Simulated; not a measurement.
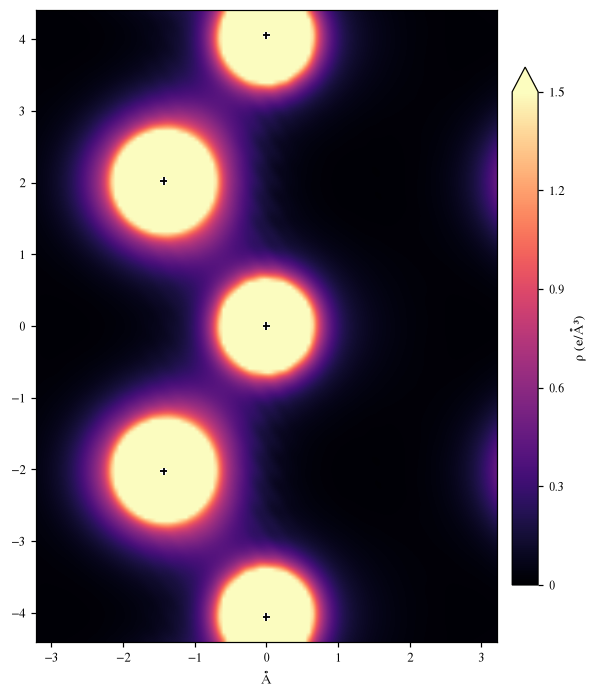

The valence charge density (pseudo) on a plane through atoms (crosses mark nuclei in the plane).

All numbers below come from DFT PBE, scalar-relativistic, plane waves, PAW.

Candidates:
A. CdTe, a = 6.62 Å, b = 6.62 Å, c = 6.62 Å, α = 90.00°, β = 90.00°, γ = 90.00°. Space group F-43m; a cell that goes back to a database of computed crystals (as listed there, or changed since), not necessarily the ambient phase.
B. HfO$_{2}$, a = 6.78 Å, b = 7.33 Å, c = 7.33 Å, α = 90.57°, β = 116.24°, γ = 116.24°. Space group P2₁/c; a cell that goes back to a database of computed crystals (as listed there, or changed since), not necessarily the ambient phase.
C. ZnSe, a = 5.73 Å, b = 5.73 Å, c = 5.73 Å, α = 90.00°, β = 90.00°, γ = 90.00°. Space group F-43m; a cell that goes back to a database of computed crystals (as listed there, or changed since), not necessarily the ambient phase.

### Which candidate gave the map?

Candidate C: ZnSe on the (011) plane of the conventional cell, which holds Zn and Se. Zn–Se (2.48 Å): ρ at the midpoint is about 0.44 e/Å³.

Wall times: PBE cell relaxation (2 runs, 2 atoms), 1.6 to 1.9 s each on 8 threads of Arm Neoverse V2; PBE single point (24 atoms), 3.6 s on 8 threads of Arm Neoverse V1. The times give a sense of scale, and aren't a controlled comparison. The hosts were shared with other jobs. The program was a development build.
